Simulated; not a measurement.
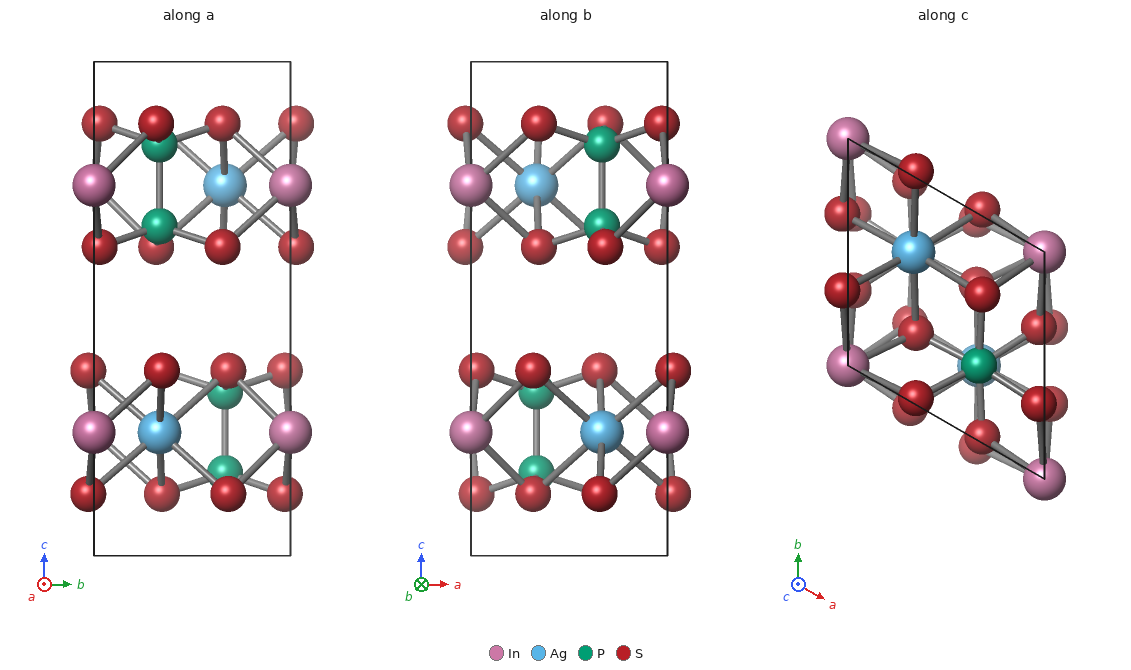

The figure gives a ball-and-stick picture of the atoms, viewed along the a axis, along the b axis and along the c axis. The frame is the conventional unit cell; atoms at its boundary are shown with their periodic copies.

The composition is InAgP2S6.

Question: What is the coordination of S?

Answer: One In, one Ag and one P in a trigonal pyramidal arrangement.

Question: How far does the bonding extend?

Answer: The bonds build InAgP2S6 layers parallel to (001).

It goes back to a structure listed in the Materials Project. Earlier steps of the study may have refined or changed the cell and positions. It was run through an electronic-structure code as a DFT input.

Cost: the run behind this (20 atoms in its input) needed 70 s of wall time on one thread of Arm Neoverse V2. The host was shared with other jobs. The program was a development build.
